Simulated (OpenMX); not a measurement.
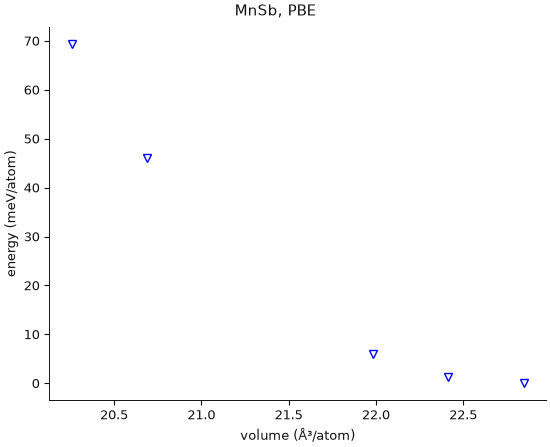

Plotted: energy against volume for MnSb, space group P6_3/mmc (No. 194).

Cell as given: a = 4.150 Å, b = 4.150 Å, c = 5.780 Å, α = 90.00°, β = 90.00°, γ = 120.00°; 4 atoms.

Computed with OpenMX 3.8.5: DFT in numerical atomic orbitals with pseudopotentials, collinear spins; energies at scaled volumes of the given cell, shape and fractions fixed, counted from the fit's minimum, third-order Birch-Murnaghan fit. Level: PBE, collinear spin.

- k mesh: 7×7×5
- occupations: Fermi–Dirac
- smearing width: 0.05 eV
- potentials: OpenMX 2013 PBE set
- program settings: basis quick, basis files Sb Sb7.0-s3p2d1, basis files Mn Mn6.0-s2p2d1, grid cutoff 6802.85 eV, grid points 48-48-80

The points at volume 21.12 Å³/atom and 21.55 Å³/atom are left out of the plot. What values does the calculation give there?

```csv
volume (Å³/atom),energy (meV/atom)
21.12,28.14
21.55,14.86
```

Limits of the calculation: few d functions beyond semicore; the fit and the printed pressures may not fully agree, or the minimum may lie near the end of the range; one d function on a transition metal; the atomic fractions, and in a volume scan the shape, are frozen while scaling, which makes layered, chain and framework solids too stiff.

Timing: 7 of the runs behind this (PBE single point; inputs of 4 atoms) took 2.4 to 2.6 min of wall time each (median 2.5 min), on one thread of Arm Neoverse V2. Launch command: `openmx MnSb.dat -nt 1 > MnSb.std`. The hosts were shared with other jobs.
